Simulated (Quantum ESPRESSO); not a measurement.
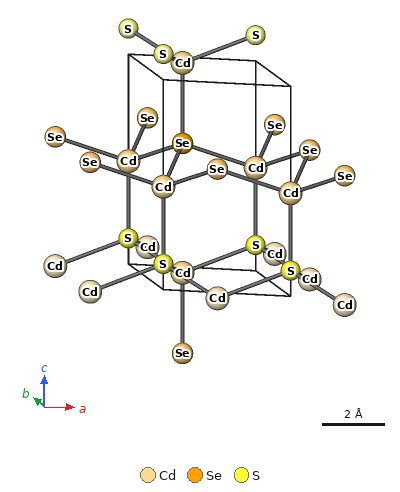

Fig. 1: The input geometry (ball-and-stick view of the cell of the calculation, seen slightly off an axis; neighbours outside the cell are drawn fainter). An atom can appear more than once, as a periodic image.

## Band-structure run, with input and output: Cd2SeS (part 1 of 2)

The run: band-structure run of Cd2SeS (4 atoms in the cell). Method and program: Kohn-Sham DFT of a periodic cell, PBEsol, GBRV 1.5 PBEsol, no spin polarisation (Quantum ESPRESSO 7.5).

The structure derives from a Materials Project entry.

What the program printed
```
This program is part of the open-source Quantum ESPRESSO suite
     for quantum simulation of materials; please cite
         "P. Giannozzi et al., J. Phys.:Condens. Matter 21 395502 (2009);
         "P. Giannozzi et al., J. Phys.:Condens. Matter 29 465901 (2017);
         "P. Giannozzi et al., J. Chem. Phys. 152 154105 (2020);
          URL
     in publications or presentations arising from this work. More details at

     Message from routine setup:
     using ibrav=0 with symmetry is DISCOURAGED, use correct ibrav instead

     K-points division:     npool     =       2
     Subspace diagonalization in iterative solution of the eigenvalue problem:
     a serial algorithm will be used

     G-vector sticks info
     --------------------
     sticks:   dense  smooth     PW     G-vecs:    dense   smooth      PW
     Sum        1639     823    241                87337    30903    4795

     Using Slab Decomposition

     bravais-lattice index     =            0
     lattice parameter (alat)  =       8.0000  a.u.
     unit-cell volume          =     756.4427 (a.u.)^3
     number of atoms/cell      =            4
     number of atomic types    =            3
     number of electrons       =        36.00
     number of Kohn-Sham states=           26
     kinetic-energy cutoff     =      45.0000  Ry
     charge density cutoff     =     360.0000  Ry
     scf convergence threshold =      8.0E-10
     mixing beta               =       0.5000
     number of iterations used =            8  plain     mixing
     Exchange-correlation= SLA  PW   PSX  PSC
                           (   1   4  10   8   0   0   0)

     celldm(1)=   8.000000  celldm(2)=   0.000000  celldm(3)=   0.000000
     celldm(4)=   0.000000  celldm(5)=   0.000000  celldm(6)=   0.000000

     crystal axes: (cart. coord. in units of alat)
               a(1) = (   1.015173   0.000000   0.000000 )
               a(2) = (  -0.507587   0.879166   0.000000 )
               a(3) = (   0.000000   0.000000   1.655370 )

     reciprocal axes: (cart. coord. in units 2 pi/alat)
               b(1) = (  0.985054  0.568721 -0.000000 )
               b(2) = (  0.000000  1.137442  0.000000 )
               b(3) = (  0.000000 -0.000000  0.604095 )

     PseudoPot. # 1 for Cd read from file:
     cd_pbesol_v1.uspp.F.UPF
     Pseudo is Ultrasoft + core correction, Zval = 12.0
     Generated by new atomic code, or converted to UPF format
     Using radial grid of  889 points,  6 beta functions with:
                l(1) =   0
                l(2) =   0
                l(3) =   1
                l(4) =   1
                l(5) =   2
                l(6) =   2
     Q(r) pseudized with  6 coefficients,  rinner =    1.000   1.000   1.000
                                                       1.000   1.000

     PseudoPot. # 2 for Se read from file:
     se_pbesol_v1.uspp.F.UPF
     Pseudo is Ultrasoft + core correction, Zval =  6.0
     Generated by new atomic code, or converted to UPF format
     Using radial grid of  877 points,  6 beta functions with:
                l(1) =   0
                l(2) =   0
                l(3) =   1
                l(4) =   1
                l(5) =   2
                l(6) =   2
     Q(r) pseudized with  8 coefficients,  rinner =    1.300   1.300   1.300
                                                       1.300   1.300

     PseudoPot. # 3 for S  read from file:
     s_pbesol_v1.4.uspp.F.UPF
     Pseudo is Ultrasoft + core correction, Zval =  6.0
     Generated by new atomic code, or converted to UPF format
     Using radial grid of  907 points,  6 beta functions with:
                l(1) =   0
                l(2) =   0
                l(3) =   1
                l(4) =   1
                l(5) =   2
                l(6) =   2
     Q(r) pseudized with  8 coefficients,  rinner =    1.300   1.300   1.300
                                                       1.300   1.300

     atomic species   valence    mass     pseudopotential
     Cd               12.00   112.41400     Cd( 1.00)
     Se                6.00    78.97100     Se( 1.00)
     S                 6.00    32.06000     S ( 1.00)

      6 Sym. Ops. (no inversion) found

   Cartesian axes

     site n.     atom                  positions (alat units)
         1        Cd     tau(   1) = (  -0.0000000   0.5861106   0.0159644  )
         2        Cd     tau(   2) = (   0.0000000   0.0000000   0.8115071  )
         3        Se     tau(   3) = (  -0.0000000   0.5861106   1.0358412  )
         4        S      tau(   4) = (   0.0000000   0.0000000   0.2025875  )

     number of k points=    28  Fermi-Dirac smearing, width (Ry)=  0.0037
                       cart. coord. in units 2pi/alat
        k(    1) = (   0.0000000   0.0000000   0.0000000), wk =   0.0102041
        k(    2) = (   0.0000000   0.0000000   0.1510236), wk =   0.0204082
        k(    3) = (   0.0000000   0.0000000  -0.3020473), wk =   0.0102041
        k(    4) = (   0.0000000   0.1624917   0.0000000), wk =   0.0612245
        k(    5) = (   0.0000000   0.1624917   0.1510236), wk =   0.0612245
        k(    6) = (   0.0000000   0.1624917  -0.3020473), wk =   0.0612245
        k(    7) = (   0.0000000   0.3249834   0.0000000), wk =   0.0612245
        k(    8) = (   0.0000000   0.3249834   0.1510236), wk =   0.0612245
        k(    9) = (   0.0000000   0.3249834  -0.3020473), wk =   0.0612245
        k(   10) = (   0.0000000   0.4874751   0.0000000), wk =   0.0612245
        k(   11) = (   0.0000000   0.4874751   0.1510236), wk =   0.0612245
        k(   12) = (   0.0000000   0.4874751  -0.3020473), wk =   0.0612245
        k(   13) = (   0.1407219   0.2437375   0.0000000), wk =   0.0612245
        k(   14) = (   0.1407219   0.2437375   0.1510236), wk =   0.1224490
        k(   15) = (   0.1407219   0.2437375  -0.3020473), wk =   0.0612245
        k(   16) = (   0.1407219   0.4062292   0.0000000), wk =   0.1224490
        k(   17) = (   0.1407219   0.4062292   0.1510236), wk =   0.1224490
        k(   18) = (   0.1407219   0.4062292  -0.3020473), wk =   0.1224490
        k(   19) = (   0.1407219   0.5687209   0.0000000), wk =   0.0612245
        k(   20) = (   0.1407219   0.5687209   0.1510236), wk =   0.1224490
        k(   21) = (   0.1407219   0.5687209  -0.3020473), wk =   0.0612245
        k(   22) = (   0.2814439   0.4874751   0.0000000), wk =   0.0612245
        k(   23) = (   0.2814439   0.4874751   0.1510236), wk =   0.1224490
        k(   24) = (   0.2814439   0.4874751  -0.3020473), wk =   0.0612245
        k(   25) = (   0.0000000  -0.1624917   0.1510236), wk =   0.0612245
        k(   26) = (   0.0000000  -0.3249834   0.1510236), wk =   0.0612245
        k(   27) = (   0.0000000  -0.4874751   0.1510236), wk =   0.0612245
        k(   28) = (  -0.1407219  -0.4062292   0.1510236), wk =   0.1224490

     Dense  grid:    87337 G-vectors     FFT dimensions: (  50,  50,  80)

     Smooth grid:    30903 G-vectors     FFT dimensions: (  36,  36,  60)

     Initial potential from superposition of free atoms

     starting charge      34.9998, renormalised to      36.0000

     negative rho (up, down):  4.253E-02 0.000E+00
     Starting wfcs are   26 randomized atomic wfcs

     Self-consistent Calculation

     iteration #  1     ecut=    45.00 Ry     beta= 0.50
     Davidson diagonalization with overlap
     ethr =  1.00E-02,  avg # of iterations =  4.2

     Threshold (ethr) on eigenvalues was too large:
     Diagonalizing with lowered threshold

     Davidson diagonalization with overlap
     ethr =  5.50E-04,  avg # of iterations =  2.0

     negative rho (up, down):  4.140E-02 0.000E+00

     total energy              =    -296.39505206 Ry
     estimated scf accuracy    <       0.19244388 Ry

     iteration #  2     ecut=    45.00 Ry     beta= 0.50
     Davidson diagonalization with overlap
     ethr =  5.35E-04,  avg # of iterations =  2.2

     negative rho (up, down):  4.193E-02 0.000E+00

     total energy              =    -296.44947478 Ry
     estimated scf accuracy    <       0.02001271 Ry

     iteration #  3     ecut=    45.00 Ry     beta= 0.50
     Davidson diagonalization with overlap
     ethr =  5.56E-05,  avg # of iterations =  3.4

     negative rho (up, down):  4.227E-02 0.000E+00

     total energy              =    -296.45199204 Ry
     estimated scf accuracy    <       0.00213265 Ry

     iteration #  4     ecut=    45.00 Ry     beta= 0.50
     Davidson diagonalization with overlap
     ethr =  5.92E-06,  avg # of iterations =  4.5

     negative rho (up, down):  4.237E-02 0.000E+00

     total energy              =    -296.45214959 Ry
     estimated scf accuracy    <       0.00032830 Ry

     iteration #  5     ecut=    45.00 Ry     beta= 0.50
     Davidson diagonalization with overlap
     ethr =  9.12E-07,  avg # of iterations =  5.1

     negative rho (up, down):  4.242E-02 0.000E+00

     total energy              =    -296.45228108 Ry
     estimated scf accuracy    <       0.00001003 Ry

     iteration #  6     ecut=    45.00 Ry     beta= 0.50
     Davidson diagonalization with overlap
     ethr =  2.79E-08,  avg # of iterations =  6.5

     negative rho (up, down):  4.248E-02 0.000E+00

     total energy              =    -296.45229617 Ry
     estimated scf accuracy    <       0.00000134 Ry

     iteration #  7     ecut=    45.00 Ry     beta= 0.50
     Davidson diagonalization with overlap
     ethr =  3.74E-09,  avg # of iterations =  4.1

     negative rho (up, down):  4.250E-02 0.000E+00

     total energy              =    -296.45229651 Ry
     estimated scf accuracy    <       0.00000017 Ry

     iteration #  8     ecut=    45.00 Ry     beta= 0.50
     Davidson diagonalization with overlap
     ethr =  4.82E-10,  avg # of iterations =  4.9

     negative rho (up, down):  4.250E-02 0.000E+00

     total energy              =    -296.45229664 Ry
     estimated scf accuracy    <       0.00000004 Ry

     iteration #  9     ecut=    45.00 Ry     beta= 0.50
     Davidson diagonalization with overlap
     ethr =  1.14E-10,  avg # of iterations =  2.8

     negative rho (up, down):  4.250E-02 0.000E+00

     total energy              =    -296.45229665 Ry
     estimated scf accuracy    <          2.1E-09 Ry

     iteration # 10     ecut=    45.00 Ry     beta= 0.50
     Davidson diagonalization with overlap
     ethr =  5.85E-12,  avg # of iterations =  7.7

     negative rho (up, down):  4.250E-02 0.000E+00

     End of self-consistent calculation

          k = 0.0000 0.0000 0.0000 (  3863 PWs)   bands (ev):

    -7.5619  -7.1669  -2.9795  -2.9795  -2.9643  -2.8647  -2.8647  -2.6563
    -2.6563  -2.5528  -2.5528  -2.3100   0.5087   3.8599   3.8599   4.5843
     4.7467   4.7467   5.2826   6.9720  10.6974  10.6974  10.9890  11.7882
    11.7882  11.9911

          k = 0.0000 0.0000 0.1510 (  3850 PWs)   bands (ev):

    -7.5123  -7.2152  -2.9765  -2.9765  -2.9246  -2.8730  -2.8730  -2.6479
    -2.6479  -2.5567  -2.5567  -2.4941   1.0100   3.4914   3.9292   3.9292
     4.6635   4.6635   6.2622   7.0564  10.4889  10.7757  10.7757  11.3997
    11.5253  11.5253

          k = 0.0000 0.0000-0.3020 (  3844 PWs)   bands (ev):

    -7.4336  -7.2926  -2.9729  -2.9729  -2.8818  -2.8818  -2.8079  -2.7341
    -2.6386  -2.6386  -2.5615  -2.5615   2.0708   2.2261   4.0187   4.0187
     4.5603   4.5603   6.8725   7.1582  10.2119  10.6852  10.9940  10.9940
    11.1451  11.1451

          k = 0.0000 0.1625 0.0000 (  3869 PWs)   bands (ev):

    -7.5020  -7.1394  -2.9551  -2.9547  -2.9269  -2.8376  -2.8354  -2.6669
    -2.6546  -2.5730  -2.5493  -2.2729   0.6285   3.1074   3.6324   3.6487
     4.4545   4.5990   6.3252   7.7133  10.1310  10.9699  11.1064  11.5259
    11.7909  12.1962

          k = 0.0000 0.1625 0.1510 (  3868 PWs)   bands (ev):

    -7.4567  -7.1821  -2.9508  -2.9462  -2.9040  -2.8447  -2.8379  -2.6519
    -2.6486  -2.5956  -2.5533  -2.4274   1.0727   2.9785   3.3761   3.7308
     4.2655   4.4971   6.8547   7.7587  10.1157  10.5154  10.9349  11.0562
    11.8738  11.9586

          k = 0.0000 0.1625-0.3020 (  3864 PWs)   bands (ev):

    -7.3866  -7.2497  -2.9461  -2.9443  -2.8653  -2.8561  -2.7808  -2.7230
    -2.6376  -2.6155  -2.5606  -2.5481   1.9932   2.0801   3.5957   3.8433
     3.9233   4.3645   7.4734   7.7909   9.8300   9.9728  11.1207  11.3433
    11.3808  11.5215

          k = 0.0000 0.3250 0.0000 (  3879 PWs)   bands (ev):

    -7.3596  -7.0830  -2.9133  -2.9073  -2.8207  -2.7772  -2.7405  -2.6770
    -2.6385  -2.5935  -2.5392  -2.1954   0.8492   2.0189   2.4612   3.2257
     4.0475   4.2810   7.3295   8.2658   9.7836  10.5193  11.2978  11.8134
    12.4511  12.6460

          k = 0.0000 0.3250 0.1510 (  3867 PWs)   bands (ev):

    -7.3265  -7.1110  -2.8980  -2.8975  -2.8497  -2.7846  -2.7346  -2.6383
    -2.6381  -2.6058  -2.5439  -2.3100   1.0375   1.9345   2.5860   3.3286
     3.9801   4.1491   7.4412   8.2520   9.7929  10.1326  11.3305  11.5189
    12.1618  12.9004

          k = 0.0000 0.3250-0.3020 (  3856 PWs)   bands (ev):

    -7.2796  -7.1529  -2.8981  -2.8832  -2.8413  -2.8013  -2.7262  -2.6745
    -2.6299  -2.5528  -2.5104  -2.4734   1.4163   1.5087   3.2736   3.4350
     3.4803   3.9687   7.9094   8.0449   9.5231   9.8283  11.3134  11.7659
    12.0684  12.2496

          k = 0.0000 0.4875 0.0000 (  3851 PWs)   bands (ev):

    -7.2322  -7.0491  -2.8907  -2.8813  -2.7546  -2.7304  -2.7028  -2.6560
    -2.6110  -2.5257  -2.4217  -2.1824   0.7250   1.3428   2.1324   2.9209
     3.5356   4.0400   7.7805   8.1675   9.5356  10.5200  11.2899  12.2638
    12.5686  13.8604

          k = 0.0000 0.4875 0.1510 (  3861 PWs)   bands (ev):

    -7.2144  -7.0603  -2.8877  -2.8650  -2.7999  -2.7415  -2.6927  -2.6437
    -2.6150  -2.5306  -2.3928  -2.2336   0.6682   1.1278   2.5678   3.0362
     3.6831   3.8914   7.5160   8.1490   9.6898  10.0431  11.6349  11.8667
    12.3259  13.7278

          k = 0.0000 0.4875-0.3020 (  3852 PWs)   bands (ev):
```

Time and hardware: the PBEsol band structure behind this (4 atoms in its input) took 2.8 min on 2 MPI ranks of Arm Neoverse V1. The host was shared, so the time is rough.
